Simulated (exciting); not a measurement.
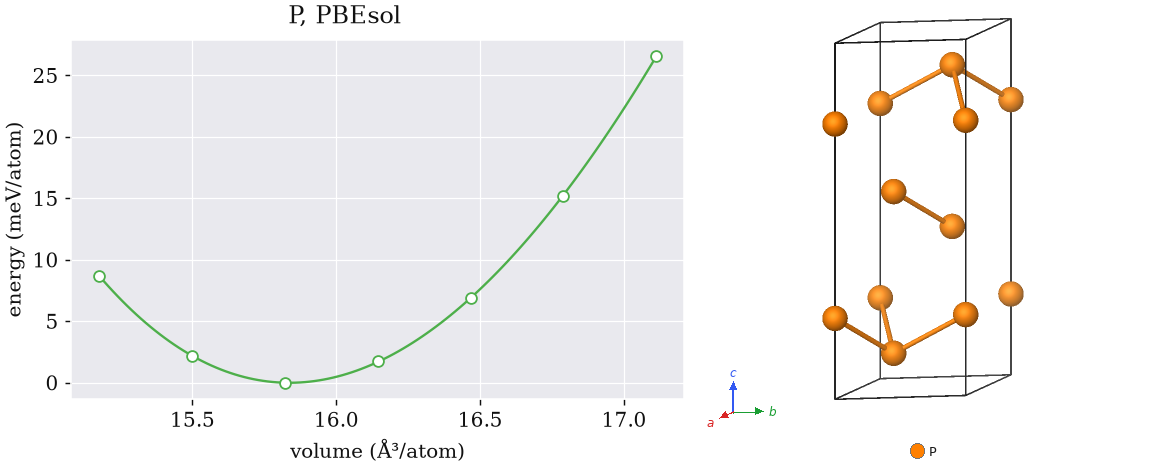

The plot gives the computed energy against volume for P, space group R-3m (No. 166). The conventional cell is drawn beside the plot.

The given structure:
```
P
1.0
     1.72573    0.99635    3.12968
    -1.72573    0.99635    3.12968
     0.00000   -1.99270    3.12968
P
2
Direct
  0.77292 0.77292 0.77292
  0.22708 0.22708 0.22708
```

How it was computed, with exciting sodium: all-electron LAPW DFT, no spin polarisation; energies at scaled volumes of the given cell, shape and fractions fixed, counted from the fit's minimum, third-order Birch-Murnaghan fit. Level: PBEsol.

k mesh 9×9×9; occupations Fermi–Dirac; smearing width 0.05 eV; potentials all electron LAPW+lo, shipped species files; program settings rgkmax 7.5.

What equilibrium volume and bulk modulus follow from the curve?

A third-order Birch–Murnaghan fit gives V0 = 15.84 Å³/atom, B0 = 94.1 GPa and B′ = 3.9.

Keep in mind: the atomic fractions, and in a volume scan the shape, are frozen while scaling, which makes layered, chain and framework solids too stiff.

Timing: 6 of the runs behind this (PBEsol equation of state; inputs of 2 atoms) needed 48 to 55 s of wall time each (median 52 s), on one thread of AMD EPYC 7R43 (Zen 3). Launch command: `OMP_NUM_THREADS=1 exciting_smp`. The hosts were shared with other jobs, which can slow a run.
